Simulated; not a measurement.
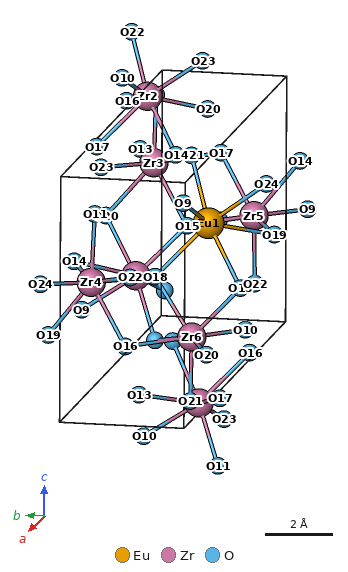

A defect cell of composition EuZr₇O₁₆ (cell charge −1), before the relaxation. Style: ball-and-stick. Shown: the cell of the calculation, from a free direction.

These are results of an electronic-structure code, DFT PBE+U, scalar-relativistic, plane waves, PAW, not measurements.

Settings: plane-wave cutoff 420 eV; k-point mesh 2 × 2 × 2; occupations gaussian; smearing width 0.02 eV; mesh shifted by (0.5, 0.5, 0.5); U Eu 6.0 eV; collinear spin; atoms relaxed in a fixed cell; force threshold 0.03 eV/Å; at most 40 steps.

```
Eu Zr O
1.0
    -4.29744    0.00000   -5.29176
     5.18957    5.24208   -0.01199
     5.18957   -5.24208   -0.01199
Eu Zr O
1 7 16
Cartesian
  3.9414 -0.1511 -1.1188
  9.1149 -0.2137 -1.1453
  4.3612 -2.4035 -3.7857
  4.3772 2.8493 -3.7684
  1.7592 -2.8070 -1.5404
  1.6733 2.4141 -1.5649
  -3.0622 0.2191 -4.1702
  2.1947 0.2332 -4.2005
  5.8206 0.9697 -0.7622
  0.4943 0.8512 -0.8400
  0.8883 -3.5715 -3.4291
  0.8579 1.6560 -3.4960
  -1.5724 1.4193 -5.1514
  3.8541 1.3451 -5.2059
  2.7721 -1.3148 -2.8377
  2.7991 3.9979 -2.7556
  3.2796 -3.9693 -2.5483
  3.2020 1.3718 -2.6475
  2.2817 -1.3994 -0.0390
  7.5412 -1.3122 -0.1641
  5.1778 -1.8215 -1.9003
  5.1511 3.4930 -1.8236
  5.5906 -0.9113 -4.5020
  0.4825 -0.9442 -4.3918
```

Q: What does the optimiser find from here?

A: After 3 accepted moves (4 points after the start) the energy has fallen by 62.8 meV per cell of the calculation. Largest force component: 0.75 eV/Å at the start, 0.026 eV/Å at the end. 1 step only repeated the SCF at the same geometry. O9 moves most: 0.067 Å along [2 0 3]. By element the largest moves are O 0.067 Å, Zr 0.029 Å, Eu 0.015 Å. The cell doesn't change. Some distances before and after: Zr3–Zr5 3.460 → 3.496 Å, Zr4–Zr8 3.434 → 3.465 Å, Zr5–Zr8 3.471 → 3.445 Å, Zr3–Zr6 3.364 → 3.339 Å.

The end point in the same view:

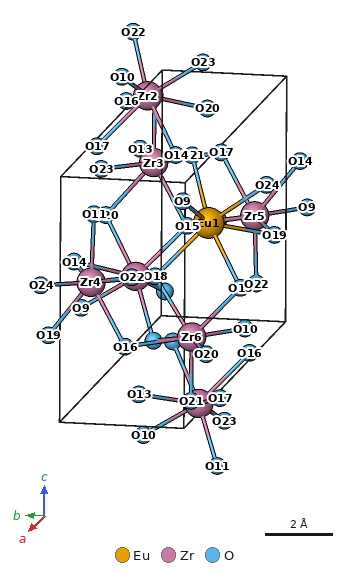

Limits of the set-up: the periodic images lie only 6.8 Å apart, so the values are limited by the cell's size; the cell is charged, on a uniform background, and energies carry no finite-size correction.

The PBE+U relaxation behind this (24 atoms in its input) took 70 s on 8 threads of Arm Neoverse V2, with a peak memory of 1.6 GiB. The command was `dft run input.yaml --threads 8 --pin off --max-ram 16384MiB --backend cpu --events-out ev --progress --plain --runs-dir out`. The host was shared, and the program was a development build.
